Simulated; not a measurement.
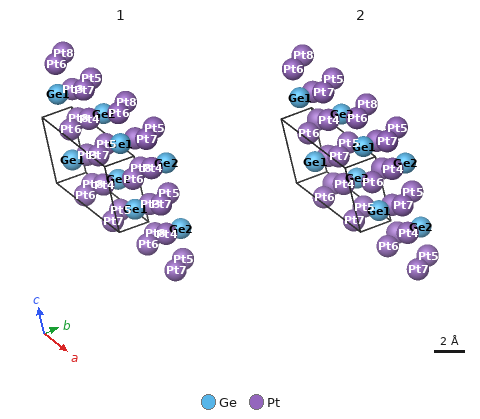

Two geometries of a crystal of GePt$_{3}$ (set up in C2/m), drawn at one scale. One is the start of a relaxation, the other its converged end. Style: spheres-only. Shown: the cell of the calculation, repeated 2 × 1 × 2 with one cell outlined, slightly off an axis.

Theory: DFT r2SCAN, scalar-relativistic, plane waves, PAW. Settings: plane-wave cutoff 500 eV; k-point mesh 8 × 8 × 10; occupations gaussian; smearing width 0.1 eV; no spin polarisation; cell and atoms relaxed; force threshold 0.005 eV/Å; at most 80 steps.

> Which of the two is the end point?

Structure 2 is the relaxed one. The largest moves relative to the cell, 0.22 Å, are those of Ge1, Ge2, Pt5 and Pt6. Ge1 goes along [1 1 0]. Largest moves by element: Ge 0.22 Å, Pt 0.21 Å. Cell: a = b 5.535 → 5.593 Å (+1.1 %), c 5.588 → 5.478 Å (−2.0 %), γ 90.0° → 89.7°. Volume +0.5 %. Among the contacts that change: Ge1–Pt3 2.779 → 3.055 Å, Ge1–Pt3 (another image) 2.756 → 2.540 Å, Ge1–Pt5 2.502 → 2.597 Å, Ge1–Pt5 (another image) 3.139 → 3.230 Å. Among the angles between lasting bonds that change: Ge1–Pt6–Ge1 167.1° → 179.6°, Ge1–Pt6–Ge2 86.8° → 76.6°, Ge1–Pt4–Ge1 179.9° → 177.5°. The space group stays C2/m (No. 12). Over 8 accepted moves (11 points after the start) the energy falls by 10.6 meV per atom. The largest force component goes from 0.016 to 0.0019 eV/Å. The pressure goes from −0.41 to 0.00 GPa. The line search rejected the trial steps at points 1, 7 of the run, counted from 0. The SCF was repeated once at an unchanged geometry on a basis and grid sized afresh for the cell, which shifted the energy by 0.1 meV per atom at most. The run took 24 min on 2 threads of Arm Neoverse V1 (shared host), peak memory 1.9 GiB.
